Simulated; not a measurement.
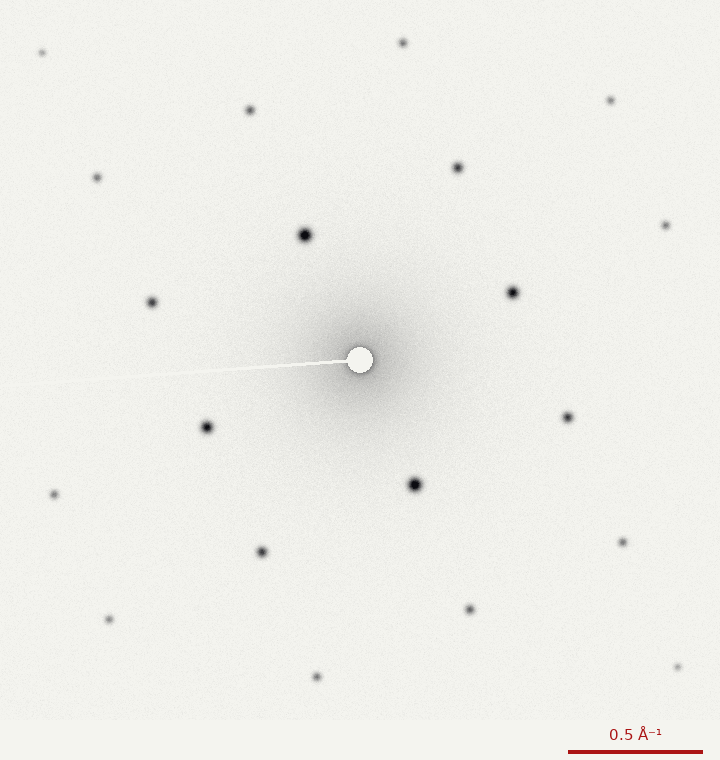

The pattern is a kinematic simulation for 200 kV electrons (no multiple scattering; isotropic B = 0.8 Å²).

Candidate phases (model or computed cells):
A. Zr, space group Pm-3n (No. 223), a = 5.70 Å
B. Ir, space group Pm-3n (No. 223), a = 4.961 Å
C. Li, space group Pm-3m (No. 221), a = 2.77 Å
D. K, space group Im-3m (No. 229), a = 5.340 Å

Question: Which candidate gives this pattern, and along which zone?

Answer: Candidate C (Li), along [211] or an equivalent direction. The spots form a rectangular net whose two shortest vectors correspond to d = 1.96 Å and 1.60 Å, 90.0° apart. They index as 0 -1 1 and -1 1 1; no zone of the other candidates with indices up to 3 has this net.

Timing: 4 timed runs behind this needed 9 to 48 s of wall time each, on 1 to 4 threads of Arm Neoverse V2 or Intel Xeon Platinum 8259CL (Skylake/Cascade Lake), where recorded. Some shared hosts; development build.
